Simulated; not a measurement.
System: SiC (space group P6_3mc).

Computed with an electronic-structure code: plane-wave DFT, no spin polarisation; energies at scaled volumes of the given cell, shape and fractions fixed, counted from the fit's minimum, third-order Birch-Murnaghan fit. All runs: no spin polarisation.

- k mesh: 10×10×3
- occupations: Fermi–Dirac
- smearing width: 0.05 eV

Settings that differ: PBE: density cutoff 4460 eV, wave cutoff 1120 eV, potentials PseudoDojo standard; SVWN5: density cutoff 1680 eV, wave cutoff 420 eV, potentials built-in PAW.

Describe the result: the pressure against volume, with one curve for each functional. The cases: PBE; SVWN5.

The fitted equilibrium volumes, smallest first, are SVWN5 10.131, PBE 10.500 Å³/atom. The fitted bulk moduli, smallest first, are PBE 212.1, SVWN5 230.4 GPa. For PBE, the pressure falls from 19.79 GPa at volume 9.69 Å³/atom to −7.89 GPa at 10.93 Å³/atom, and changes sign near 10.50 Å³/atom. For SVWN5, the pressure falls from 11.07 GPa at volume 9.69 Å³/atom to −15.10 GPa at 10.93 Å³/atom, and changes sign near 10.13 Å³/atom.

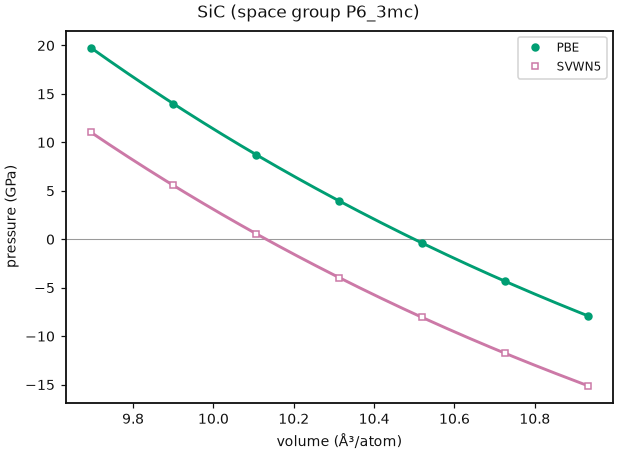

Caveats: the atomic fractions, and in a volume scan the shape, are frozen while scaling, which makes layered, chain and framework solids too stiff.

Wall times with 8 atoms in the input: SVWN5 single point (7 runs), 2.4 to 3.5 s each; PBE single point (7 runs), 8.9 to 13 s each; SVWN5 equation of state, 18 s; PBE equation of state, 72 s. They ran on 2 threads of Arm Neoverse V1. This isn't a like-for-like benchmark. The hosts were shared, so the times are rough. The program was a development build.
